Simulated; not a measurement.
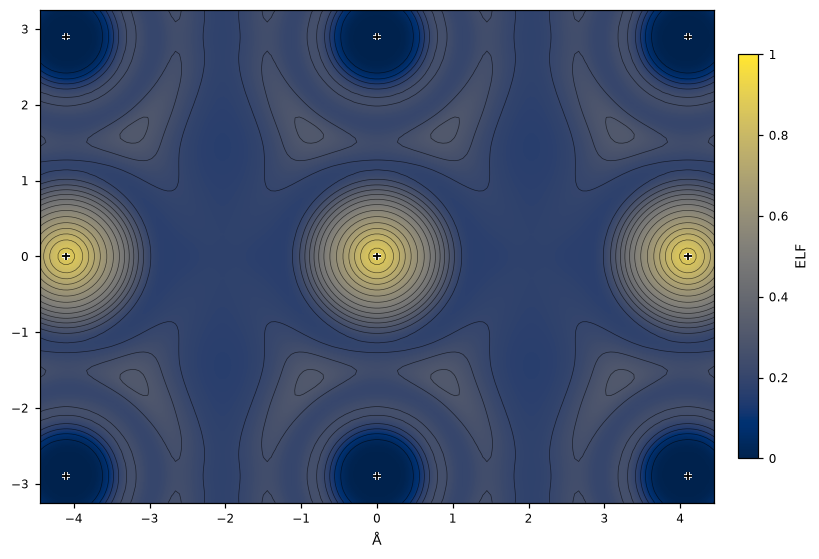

The electron localisation function on a plane through atoms (crosses mark nuclei in the plane).

Level of theory: DFT r2SCAN, scalar-relativistic, plane waves, PAW.

Candidates:
A. SnO2, a = 4.32 Å, b = 4.32 Å, c = 11.02 Å, α = 90.00°, β = 90.00°, γ = 90.00°. Space group I4₁/amd; a structure from a database of computed crystals, not necessarily the ambient phase; changed on purpose from its base cell (strain +0.080 along x and y, +0.080 along z, atoms carried along); not relaxed (largest force 1.0 eV/Å); computed pressure about −25 GPa in this cell.
B. PIr2, a = 5.66 Å, b = 5.66 Å, c = 5.66 Å, α = 90.00°, β = 90.00°, γ = 90.00°. Space group Fm-3m; changed on purpose from its base cell (volume × 1.06); computed pressure about −15 GPa in this cell; computed without spin polarisation.
C. InAg3, a = 4.10 Å, b = 4.10 Å, c = 4.10 Å, α = 90.00°, β = 90.00°, γ = 90.00°. Space group Pm-3m; changed on purpose from its base cell (volume × 0.94); computed pressure about 7 GPa in this cell.

Which candidate gave the map?

Candidate C: InAg3 on the (101) plane of the conventional cell, which holds In and Ag. In–Ag (2.90 Å): the ELF is about 0.25 at the midpoint: no localised pair shows between them.

Timing: 3 timed runs behind this (r2SCAN single point; inputs of 3 to 6 atoms) needed 25 to 31 s of wall time each, on 1 to 2 threads of various Arm Neoverse and Intel Xeon processors. Launch command of the longest: `dft run input.yaml --threads 1 --pin off --max-ram 2560MiB --backend cpu --events-out ev --progress --plain --runs-dir out`. The hosts were shared with other jobs. The program was a development build.
